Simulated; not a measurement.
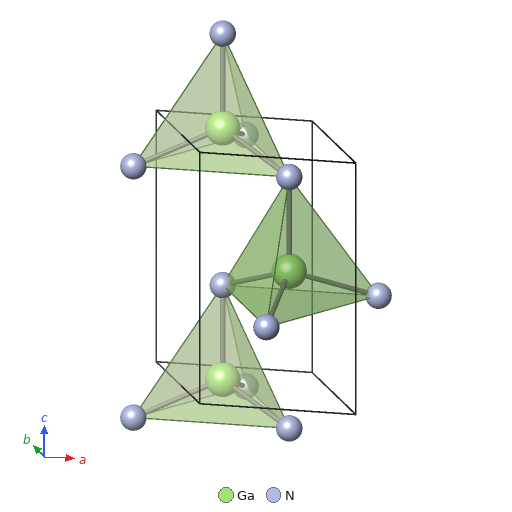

System: GaN, space group P6_3mc (No. 186). The picture shows the cell.

Structure:
```
CELL_PARAMETERS angstrom
3.18000 0.00000 0.00000
-1.59000 2.75396 0.00000
0.00000 0.00000 5.16600
ATOMIC_POSITIONS crystal
Ga 0.33333 0.66667 0.00000
Ga 0.66667 0.33333 0.50000
N 0.33333 0.66667 0.37500
N 0.66667 0.33333 0.87500
```

Calculation: homogeneous strain of a crystal along one Voigt pattern with engineering shear, fractional coordinates fixed, by plane-wave density functional theory with PAW datasets, free energies less that of the undisturbed cell, pressure positive in compression; scalar-relativistic. Level: PBE, no spin polarisation.

```json
{"setting": "wave cutoff", "value": "420 eV"}
{"setting": "k mesh", "value": "12×12×6"}
{"setting": "occupations", "value": "Gaussian"}
{"setting": "smearing width", "value": "0.05 eV"}
{"setting": "k shift", "value": "(0, 0, 0) (mesh steps)"}
{"setting": "start", "value": "as given"}
{"setting": "strain pattern", "value": "(0, 1, 0, 0, 0, 0) (xx yy zz yz xz xy with engineering shear)"}
```

What does the calculation give for the energy change, tensile stress summed over the strain pattern and pressure against strain? The strain takes the values −0.040, −0.030, −0.020, −0.010, 0.000, 0.010, 0.020, 0.030, 0.035, 0.040.

The energy falls towards positive values, so the start isn't a stationary minimum along this path. The energy change is 44.89 meV/atom at strain −0.040 and 2.99 meV/atom at 0.040; the lowest computed point is at strain 0.020 (−3.61 meV/atom), in a single well. The tensile stress summed over the strain pattern rises from −26.2 GPa at strain −0.040 to 8.0 GPa at 0.040, and changes sign near 0.017. The pressure falls from 16.6 GPa at strain −0.040 to 0.3 GPa at 0.040.

```
strain  energy change (meV/atom)  tensile stress summed over the strain pattern (GPa)  pressure (GPa)
-0.040                     44.89                                                -26.2            16.6
-0.030                     28.36                                                -20.7            14.0
-0.020                     15.54                                                -15.7            11.6
-0.010                      6.16                                                -10.9             9.4
 0.000                      0.00                                                 -6.6             7.3
 0.010                     -3.20                                                 -2.5             5.4
 0.020                     -3.61                                                  1.2             3.5
 0.030                     -1.50                                                  4.7             1.9
 0.035                      0.45                                                  6.4             1.1
 0.040                      2.99                                                  8.0             0.3
```

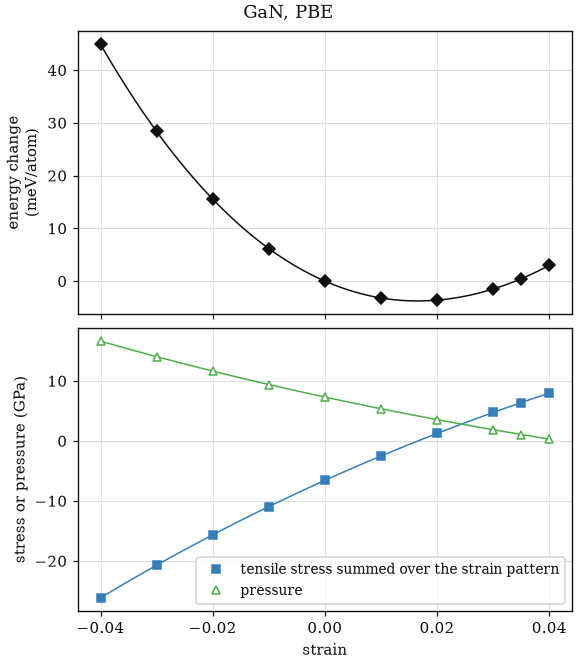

Note: reference crystal is not relaxed.

Time and hardware: 10 of the runs behind this (PBE single point; inputs of 4 atoms) took 2.5 to 11 s of wall time each (median 6.8 s), on 1 to 2 threads of Arm Neoverse V2 or Intel Xeon 6975P-C (Granite Rapids). Launch command of the longest: `dft run input.yaml --threads 1 --pin off --max-ram 2560MiB --backend cpu --events-out ev --progress --plain --runs-dir out`. The hosts were shared, and the program was a development build.
